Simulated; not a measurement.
## K$_{2}$NaRhF$_{6}$: a changed input and its effect

System: K$_{2}$NaRhF$_{6}$ (10 atoms in the cell).
Method of the first run: DFT, r2SCAN, plane waves, PAW, Ueff = 6 eV on Rh d, no spin polarisation.

The structure derives from an entry of the Crystallography Open Database. Text and figures count atoms from 1; the logs count them from 0 in places.

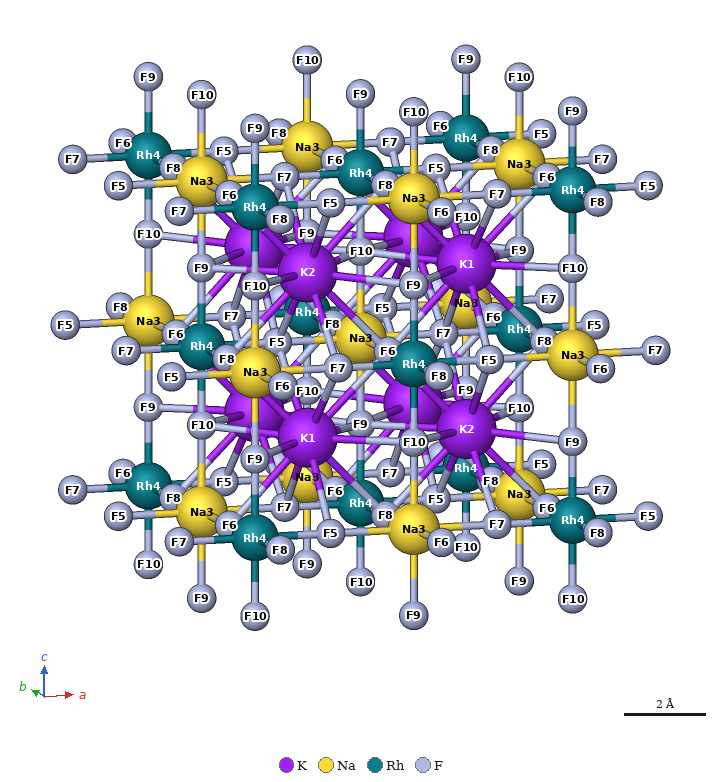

The starting structure (ball-and-stick view of the cell 4 times as large as that of the calculation, set on its symmetry axes, seen slightly off an axis; bonded neighbours outside the cell are drawn too; atoms are numbered from 1 in the order of the input).

**Input, the first run**
```yaml
crystal:
  lattice:
    - [0.0, 4.181, 4.181]
    - [4.181, 0.0, 4.181]
    - [4.181, 4.181, 0.0]
  atoms:
    - { symbol: K, position: [0.25, 0.25, 0.25] }
    - { symbol: K, position: [0.75, 0.75, 0.75] }
    - { symbol: Na, position: [0.5, 0.5, 0.5] }
    - { symbol: Rh, position: [0.0, 0.0, 0.0] }
    - { symbol: F, position: [0.762, 0.238, 0.238] }
    - { symbol: F, position: [0.238, 0.762, 0.238] }
    - { symbol: F, position: [0.238, 0.762, 0.762] }
    - { symbol: F, position: [0.762, 0.238, 0.762] }
    - { symbol: F, position: [0.238, 0.238, 0.762] }
    - { symbol: F, position: [0.762, 0.762, 0.238] }
basis:
  ecutwfc: 500
  xc_grid: 3
kpoints:
  mp_grid: { grid: [4, 4, 4] }
hamiltonian:
  xc: r2scan
  hubbard: { sites: [{ species: Rh, l: d, u_eff: 6.0 }], double_counting: fll }
scf:
  occupations: { method: gaussian, width: 0.02 }
output:
  forces: true
  eigenvalues: true
  stress: true
relax:
  adjacent_minimum: "off"
  f_tol: 0.02
  max_steps: 70
  cell: { stress_tol: 0.1 }
```

Launched with:
```bash
dft run input.yaml --threads 2 --pin off --max-ram 5120MiB --backend cpu --events-out ev --progress --plain --runs-dir out
```

Hardware: 2 threads of AMD EPYC (Zen 5), 24 GiB of memory available, shared host.

**Output, shortened to warnings, some set-up lines, iterations and results (the first run)**
```
Basis set: ecut = 500 eV, 3719 PW (Γ), exchange–correlation on 135×135×135 points (27 copies of the dense FFT grid, shifted against one another)
Symmetry: 48 space group operations
k-points: 8 of 64
Initial density: superposition of atomic densities (chi_scale 0.1, normalization cell, long waves of neutral atoms under a Hubbard term (reshape's long-wave potential 0.01 eV rms, cloud 2.60 Å wide))
[...]
SCF iter   1: F=—  HF=-15858.516153 eV  |F-HF|=—  |Δ(HF+E_count)|=         —  Δρ=1.60e-1  dr2=2.75e1  dr2_τ=7.23e-1  ethr=3.10e-3  ⟨swp⟩=8.0  Hψ=1731  notcnv=0  defer=1
SCF iter   2: F=—  HF=-15853.835957 eV  |F-HF|=—  |Δ(HF+E_count)|=    4.68e0  Δρ=7.99e-2  dr2=7.05e0  dr2_τ=9.61e-1  ethr=3.10e-3  ⟨swp⟩=3.9  Hψ=1015  notcnv=0  defer=23
SCF iter   3: F=—  HF=-15853.804465 eV  |F-HF|=—  |Δ(HF+E_count)|=   3.15e-2  Δρ=3.84e-2  dr2=1.77e0  dr2_τ=4.80e-2  ethr=3.10e-3  ⟨swp⟩=4.0  Hψ=892  notcnv=0  defer=23
SCF iter   4: F=—  HF=-15853.804107 eV  |F-HF|=—  |Δ(HF+E_count)|=   3.58e-4  Δρ=7.10e-3  dr2=6.79e-2  dr2_τ=9.05e-3  ethr=2.06e-3  ⟨swp⟩=4.0  Hψ=914  notcnv=0  defer=23
SCF iter   5: F=—  HF=-15853.806992 eV  |F-HF|=—  |Δ(HF+E_count)|=   2.88e-3  Δρ=2.67e-3  dr2=7.12e-3  dr2_τ=9.24e-4  ethr=7.90e-5  ⟨swp⟩=2.9  Hψ=889  notcnv=0  defer=23
[... 22 lines ...]
SCF iter   2: F=—  HF=-15853.814005 eV  |F-HF|=—  |Δ(HF+E_count)|=   1.72e-4  Δρ=1.40e-5  dr2=3.32e-8  dr2_τ=5.16e-8  ethr=1.47e-10  ⟨swp⟩=2.0  Hψ=768  notcnv=0
SCF iter   3: F=—  HF=-15853.814005 eV  |F-HF|=—  |Δ(HF+E_count)|=   6.73e-8  Δρ=2.17e-6  dr2=2.08e-9  dr2_τ=9.95e-10  ethr=3.86e-11  ⟨swp⟩=2.0  Hψ=712  notcnv=0
SCF iter   4: F=-15853.814005 eV  HF=-15853.814005 eV  |F-HF|=1.46e-11  |Δ(HF+E_count)|=  5.82e-10  Δρ=3.82e-7  dr2=1.57e-10  dr2_τ=5.49e-11  ethr=1.00e-12  ⟨swp⟩=6.9  …
SCF 4 converged in 4 iterations: F = -15853.814005 eV  dr2 = 1.57e-10
relax step   4: F+E_penalty+E_count = -15853.81400474 eV  Δ(F+E_penalty+E_count) = +6.966e-4 eV  max|allowed force component| = 2.503e-3 eV/Å  Δτ_max = 0.0000 Å  P = -0.003 …
basis re-selected at this cell: Δ(F+E_penalty+E_count) = +6.966e-4 eV, ΔP = +0.004 GPa vs the last step (what re-selecting the basis moved, of the pressure what is left beyond the Pulay correction that the steps carried, after the strain that the cell walked since its last selection, with what the …
SCF converged after 4 iterations
Free energy (F): -15853.814005 eV
Harris-Foulkes:  -15853.814005 eV  (|F-HF|=1.46e-11)
Internal energy: -15853.814005 eV  (E = F + TS)
E sigma→0 (E₀):  -15853.814005 eV
Fermi energy:    5.283597 eV
--- Per-component energies (eV) ---
  E_band       = -1004.483137
  E_kinetic    = 2448.097406
  E_local      = -8831.786507  (includes V_loc(G=0)·N_el)
  E_nonlocal   = 933.839791
  E_hartree    = 3296.359249
  E_xc         = -997.447199
  E_vxc        = -1438.423256  (∫ρ·V_xc dr)
  E_hubbard    = 2.570093  (on-site DFT+U / exact-exchange correction)
  E_vhub       = -16.314655  (the Hubbard potential's part of the band-sum identity)
  E_paw        = -6664.848339  (= ΣΔE_a)
  E_vpaw       = -791.712143  (= ΣTr[D̂ρ^β])
  E_aug_tail   = 0.007274  (compensation charges beyond the density's cutoff)
  E_vtau       = 99.090951  (kinetic-family band-sum trace: ∫τ·v_τ [+ j·A + Jᵃ·Aᵃ] dr)
  E_ewald      = -6039.628827
  E_core_change = -0.976946  (= ΣΔE_core)
  E_smearing   = -0.000000  (= −TS)
  E_closure    = 0.000000  (closes the sum)
  Σ components = -15853.814005   (vs F -15853.814005, Δ=0.00e0)
--- Forces (eV/Å), atoms counted from 1 ---
  atom   1  K      0.00000000     0.00000000     0.00000000
  atom   2  K     -0.00000000    -0.00000000    -0.00000000
  atom   3  Na     0.00000000    -0.00000000    -0.00000000
  atom   4  Rh    -0.00000000    -0.00000000    -0.00000000
  atom   5  F      0.00250303    -0.00000000    -0.00000000
  atom   6  F     -0.00000000     0.00250303    -0.00000000
  atom   7  F     -0.00250303    -0.00000000     0.00000000
  atom   8  F      0.00000000    -0.00250303     0.00000000
  atom   9  F     -0.00000000    -0.00000000     0.00250303
  atom  10  F      0.00000000    -0.00000000    -0.00250303
  max |Σ_I F_I| component: 1.73e-18 eV/Å
--- Stress (GPa, compression-positive) ---
       -0.002624      -0.000000      -0.000000
       -0.000000      -0.002624      -0.000000
       -0.000000      -0.000000      -0.002624
  P = ⅓ Tr σ = -0.0026 GPa (-0.026 kbar)
[...]
```

For the second run the input was changed thus:
```diff
-  xc_grid: 3
-  hubbard: { sites: [{ species: Rh, l: d, u_eff: 6.0 }], double_counting: fll }
+  write_density: true
+  write_potential: true
+  elf: true
+  volumetric_format: npy
```

What does this change do to the results?

The total energies belong to different models, so their difference says nothing on which is more stable or more accurate. The gap on the mesh goes from 5.00 to 2.65 eV. The volume per atom goes from 14.51 to 14.46 Å³. The SCF takes 21 iterations over all geometry steps against 24. The two runs start from different initial densities, which also moves the count.

**Output, shortened to warnings, some set-up lines, iterations and results (the second run)**
```
Basis set: ecut = 500 eV, 3719 PW (Γ), exchange–correlation on 180×180×180 points (64 copies of the dense FFT grid, shifted against one another)
Symmetry: 48 space group operations
k-points: 8 of 64
Initial density: superposition of atomic densities (neutral atoms: chi_scale 0, normalization atom), corrected by the library's trained network
[...]
SCF iter   1: F=—  HF=-15856.316536 eV  |F-HF|=—  |Δ(HF+E_count)|=         —  Δρ=1.27e-2  dr2=2.02e-1  dr2_τ=3.88e-1  ethr=1.77e-3  ⟨swp⟩=7.2  Hψ=1619  notcnv=0  defer=1
SCF iter   2: F=—  HF=-15856.454596 eV  |F-HF|=—  |Δ(HF+E_count)|=   1.38e-1  Δρ=5.38e-3  dr2=1.58e-2  dr2_τ=8.53e-3  ethr=2.35e-4  ⟨swp⟩=2.5  Hψ=871  notcnv=0  defer=25
SCF iter   3: F=—  HF=-15856.452850 eV  |F-HF|=—  |Δ(HF+E_count)|=   1.75e-3  Δρ=2.54e-3  dr2=4.28e-3  dr2_τ=6.54e-4  ethr=1.84e-5  ⟨swp⟩=2.1  Hψ=651  notcnv=0  defer=25
SCF iter   4: F=—  HF=-15856.452405 eV  |F-HF|=—  |Δ(HF+E_count)|=   4.45e-4  Δρ=7.35e-4  dr2=3.16e-4  dr2_τ=5.72e-5  ethr=4.97e-6  ⟨swp⟩=3.0  Hψ=704  notcnv=0  defer=25
SCF iter   5: F=—  HF=-15856.452352 eV  |F-HF|=—  |Δ(HF+E_count)|=   5.32e-5  Δρ=1.11e-4  dr2=1.61e-5  dr2_τ=1.89e-6  ethr=3.68e-7  ⟨swp⟩=2.0  Hψ=567  notcnv=0  defer=25
[... 19 lines ...]
SCF iter   2: F=—  HF=-15856.462594 eV  |F-HF|=—  |Δ(HF+E_count)|=   1.69e-4  Δρ=2.06e-5  dr2=7.35e-8  dr2_τ=1.11e-7  ethr=3.14e-10  ⟨swp⟩=2.0  Hψ=732  notcnv=0
SCF iter   3: F=—  HF=-15856.462594 eV  |F-HF|=—  |Δ(HF+E_count)|=   1.47e-7  Δρ=3.02e-6  dr2=4.40e-9  dr2_τ=1.94e-9  ethr=8.55e-11  ⟨swp⟩=2.0  Hψ=688  notcnv=0
SCF iter   4: F=-15856.462594 eV  HF=-15856.462594 eV  |F-HF|=4.00e-11  |Δ(HF+E_count)|=   1.19e-9  Δρ=5.54e-7  dr2=3.75e-10  dr2_τ=9.22e-11  ethr=1.00e-12  ⟨swp⟩=6.5  …
SCF 4 converged in 4 iterations: F = -15856.462594 eV  dr2 = 3.75e-10
relax step   4: F+E_penalty+E_count = -15856.46259416 eV  Δ(F+E_penalty+E_count) = +1.015e-3 eV  max|allowed force component| = 4.962e-3 eV/Å  Δτ_max = 0.0000 Å  P = -0.005 …
basis re-selected at this cell: Δ(F+E_penalty+E_count) = +1.015e-3 eV, ΔP = +0.006 GPa vs the last step (what re-selecting the basis moved, of the pressure what is left beyond the Pulay correction that the steps carried, after the strain that the cell walked since its last selection, with what the …
SCF converged after 4 iterations
Free energy (F): -15856.462594 eV
Harris-Foulkes:  -15856.462594 eV  (|F-HF|=4.00e-11)
Internal energy: -15856.462594 eV  (E = F + TS)
E sigma→0 (E₀):  -15856.462594 eV
Fermi energy:    6.072571 eV
--- Per-component energies (eV) ---
  E_band       = -979.605816
  E_kinetic    = 2449.347503
  E_local      = -8834.119864  (includes V_loc(G=0)·N_el)
  E_nonlocal   = 935.309733
  E_hartree    = 3301.013678
  E_xc         = -997.547717
  E_vxc        = -1438.715049  (∫ρ·V_xc dr)
  E_paw        = -6665.378094  (= ΣΔE_a)
  E_vpaw       = -792.627858  (= ΣTr[D̂ρ^β])
  E_aug_tail   = 0.007143  (compensation charges beyond the density's cutoff)
  E_vtau       = 99.166130  (kinetic-family band-sum trace: ∫τ·v_τ [+ j·A + Jᵃ·Aᵃ] dr)
  E_ewald      = -6044.118030
  E_core_change = -0.976946  (= ΣΔE_core)
  E_smearing   = -0.000000  (= −TS)
  E_closure    = -0.000000  (closes the sum)
  Σ components = -15856.462594   (vs F -15856.462594, Δ=0.00e0)
--- Forces (eV/Å), atoms counted from 1 ---
  atom   1  K      0.00000000     0.00000000     0.00000000
  atom   2  K     -0.00000000    -0.00000000    -0.00000000
  atom   3  Na     0.00000000    -0.00000000     0.00000000
  atom   4  Rh    -0.00000000    -0.00000000    -0.00000000
  atom   5  F      0.00496237    -0.00000000    -0.00000000
  atom   6  F     -0.00000000     0.00496237     0.00000000
  atom   7  F     -0.00496237     0.00000000     0.00000000
  atom   8  F      0.00000000    -0.00496237    -0.00000000
  atom   9  F     -0.00000000    -0.00000000     0.00496237
  atom  10  F      0.00000000     0.00000000    -0.00496237
  max |Σ_I F_I| component: 4.77e-18 eV/Å
--- Stress (GPa, compression-positive) ---
       -0.004530      -0.000000      -0.000000
       -0.000000      -0.004530      -0.000000
       -0.000000      -0.000000      -0.004530
  P = ⅓ Tr σ = -0.0045 GPa (-0.045 kbar)
--- Relaxed structure (3 steps of the walk, 3 accepted, 1 SCFs on fresh bases) ---
[...]
```

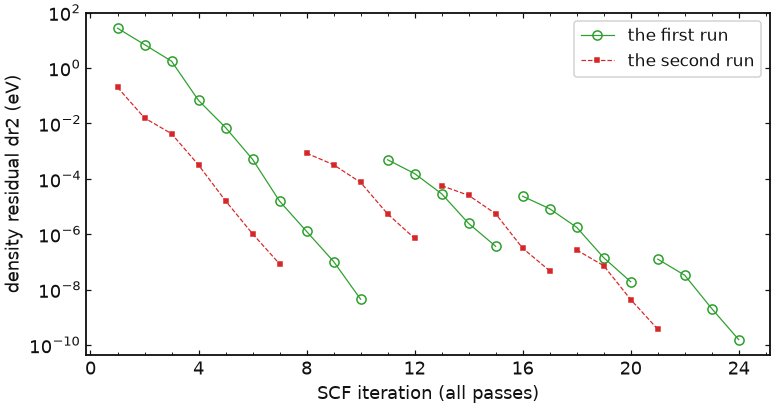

Convergence of the two runs: density residual dr2 against the SCF iteration. A break in a curve parts two SCF passes. The first run takes 24 iterations in all, and the second run takes 21.

**The two runs side by side**

```tsv
quantity	the first run	the second run
outcome	converged	converged
free energy per atom (eV)	−1585.3814	−1585.6463
gap on the mesh (eV)	5.00	2.65
pressure (GPa)	0.00	0.00
volume per atom (Å³)	14.51	14.46
largest force (eV/Å)	0.003	0.005
SCF iterations	24	21
irreducible k-points	8	8
wall time (shared host)	6.9 s	7.4 s
```
